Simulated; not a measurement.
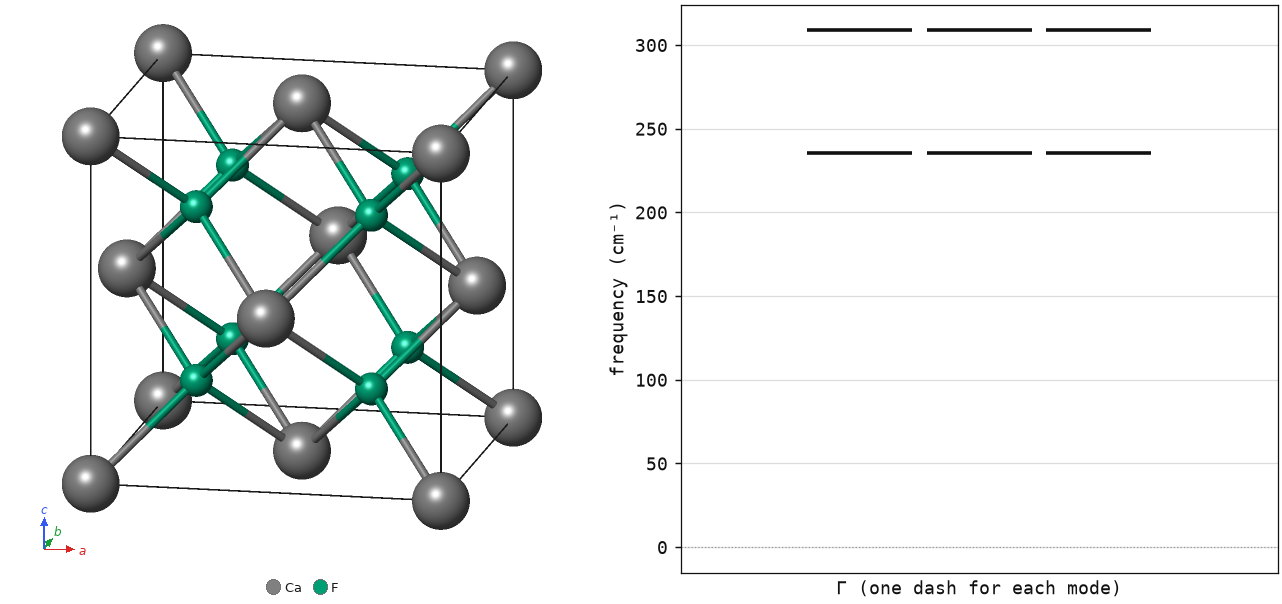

The picture above shows the zone-centre optical phonon frequencies (the three acoustic modes are left out) for CaF₂, space group Fm-3m (No. 225). The conventional cell is drawn beside the plot.

The given structure:
```
CELL_PARAMETERS angstrom
0.00000 2.72824 2.72824
2.72824 0.00000 2.72824
2.72824 2.72824 0.00000
ATOMIC_POSITIONS crystal
Ca 0.00000 0.00000 0.00000
F 0.25000 0.25000 0.25000
F 0.75000 0.75000 0.75000
```

How it was computed, with an electronic-structure code: harmonic phonon frequencies at the zone centre with atoms at rest in the given cell, without the long-range term of polar modes, the three translations left out, imaginary frequencies are negative; plane waves with PAW datasets, Γ-centred k mesh. Level: PBEsol, no spin polarisation.

wave cutoff 420 eV; k mesh 8×8×8; occupations fixed; volume relative to the relaxed cell 1.02; phonon method linear response.

This calculation gives: highest mode 308.8 cm⁻¹ and lowest optical mode 235.4 cm⁻¹.

Now the cell is compressed by 11.4 % in volume, to 12.00 Å³/atom. How do these quantities change?

The highest mode rises from 308.8 to 373.8 cm⁻¹ (+21 %) and the lowest optical mode rises from 235.4 to 319.6 cm⁻¹ (+36 %). The shift of the highest mode amounts to a Grüneisen parameter of 1.58.

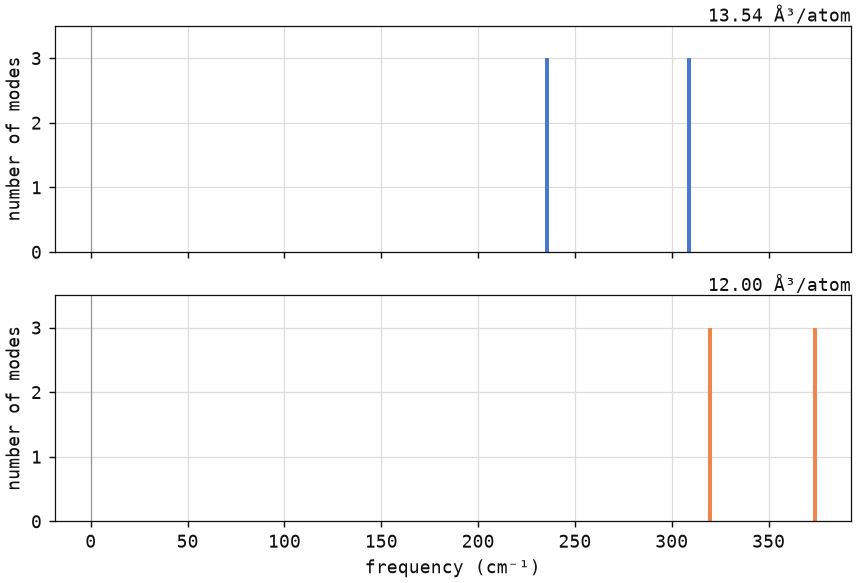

The two results together.

Cost: of two timed runs behind this (PBEsol phonon), the shorter needed 29 s of wall time and the longer 31 s, on one thread of Arm Neoverse V1. Launch command: `dft run input.yaml --threads 1 --pin off --max-ram 3072MiB --backend cpu --events-out ev --progress --plain --runs-dir out`. The hosts were shared with other jobs. The program was a development build.
